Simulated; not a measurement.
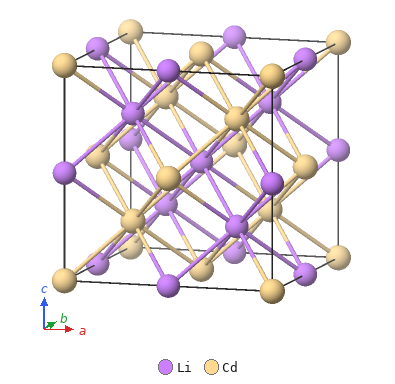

Ball-and-stick representation of a periodic structure, projected slightly off an axis. The lines enclose the conventional unit cell; boundary atoms appear with their images.

Cell parameters: a = 6.733 Å, b = 6.733 Å, c = 6.733 Å, α = 90.00°, β = 90.00°, γ = 90.00°.

The composition is LiCd.

**Which of the Bravais lattices applies?**

Face-centred cubic.

**Name the space group.**

Fd-3m (No. 227), with Li on 8b and Cd on 8a.

**How many neighbours does Cd have, and of what kind?**

Four Li and four Cd in a cubic arrangement (about 2.9 Å to Li, 2.9 Å to Cd).

**Which atoms are bonded to Li?**

Four Li and four Cd in a cubic arrangement (about 2.9 Å to Li, 2.9 Å to Cd).

Starting structure: a structure listed in the Materials Project. Earlier steps of the study may have refined or changed the cell and positions. It was run through an electronic-structure code as a DFT input.

Run time: the PBE single point with spin-orbit coupling behind this (4 atoms in its input) took 1.8 min of wall time on one thread of Intel Xeon Platinum 8259CL (Skylake/Cascade Lake). The host was shared, so the time is rough. The program was a development build.
